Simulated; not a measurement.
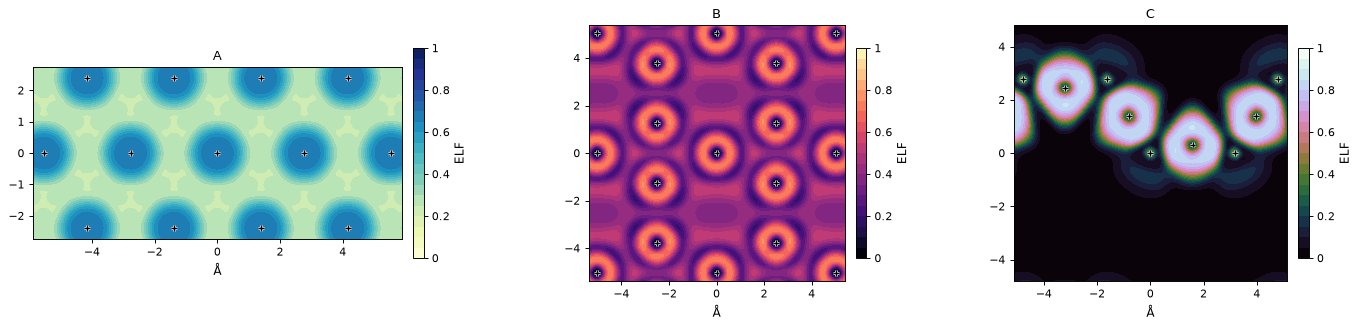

The electron localisation function of 3 systems, each on a plane through atoms (crosses mark nuclei in the plane).

All numbers below come from DFT PBEsol, scalar-relativistic, plane waves, PAW.

System 1: Pt, the (111) plane of the conventional cell. Space group Fm-3m.

```
Pt
1.0
     3.91808    0.00000    0.00000
     0.00000    3.91808    0.00000
     0.00000    0.00000    3.91808
Pt
4
Direct
  0.00000 0.00000 0.00000
  0.50000 0.50000 0.00000
  0.50000 0.00000 0.50000
  0.00000 0.50000 0.50000
```

System 2: SiO₂, the (100) plane of the conventional cell. Space group Imma; a cell that goes back to a database of computed crystals (as listed there, or changed since), not necessarily the ambient phase.

```
Si O
1.0
     5.26382    0.00000    0.00000
     0.00000    9.57726    0.00000
     0.00000    0.00000    8.91852
Si O
8 16
Direct
  0.00000 0.08448 0.84466
  0.50000 0.58448 0.34466
  0.00000 0.58448 0.15534
  0.50000 0.08448 0.65534
  0.00000 0.91552 0.15534
  0.50000 0.41552 0.65534
  0.00000 0.41552 0.84466
  0.50000 0.91552 0.34466
  0.00000 0.25000 0.88099
  0.50000 0.75000 0.38099
  0.00000 0.75000 0.11901
  0.50000 0.25000 0.61901
  0.25000 0.54176 0.25000
  0.75000 0.04176 0.75000
  0.25000 0.45824 0.75000
  0.75000 0.95824 0.25000
  0.25000 0.95824 0.25000
  0.75000 0.45824 0.75000
  0.25000 0.04176 0.75000
  0.75000 0.54176 0.25000
  0.00000 0.00000 0.00000
  0.50000 0.50000 0.50000
  0.00000 0.50000 0.00000
  0.50000 0.00000 0.50000
```

System 3: W, the (001) plane of the conventional cell. Space group Pm-3n.

```
CELL_PARAMETERS angstrom
5.03204 0.00000 0.00000
0.00000 5.03204 0.00000
0.00000 0.00000 5.03204
ATOMIC_POSITIONS crystal
W 0.00000 0.00000 0.00000
W 0.50000 0.50000 0.50000
W 0.00000 0.50000 0.25000
W 0.00000 0.50000 0.75000
W 0.25000 0.00000 0.50000
W 0.75000 0.00000 0.50000
W 0.50000 0.75000 0.00000
W 0.50000 0.25000 0.00000
```

### Match each panel to its system.

Panel A is system 1, Pt: the plane holds Pt. Pt–Pt (2.77 Å): the ELF is about 0.30 at the midpoint; no localised pair shows between them. Panel B is system 3, W: the plane holds W. W–W (2.52 Å): the ELF is about 0.40 at the midpoint. Panel C is system 2, SiO₂: the plane holds Si and O. Si–O (1.62 Å): the ELF peaks at about 0.85 between the atoms; a short, strongly polar bond.

Run times: 3 timed runs behind this (PBEsol cell relaxation) needed 9.9 to 64 s of wall time each, on 1 to 4 threads of Arm Neoverse V1 or Arm Neoverse V2. Launch command of the longest: `dft run input.yaml --threads 4 --pin off --max-ram 12288MiB --backend cpu --events-out ev --progress --plain --runs-dir out`. The hosts were shared, and the program was a development build.
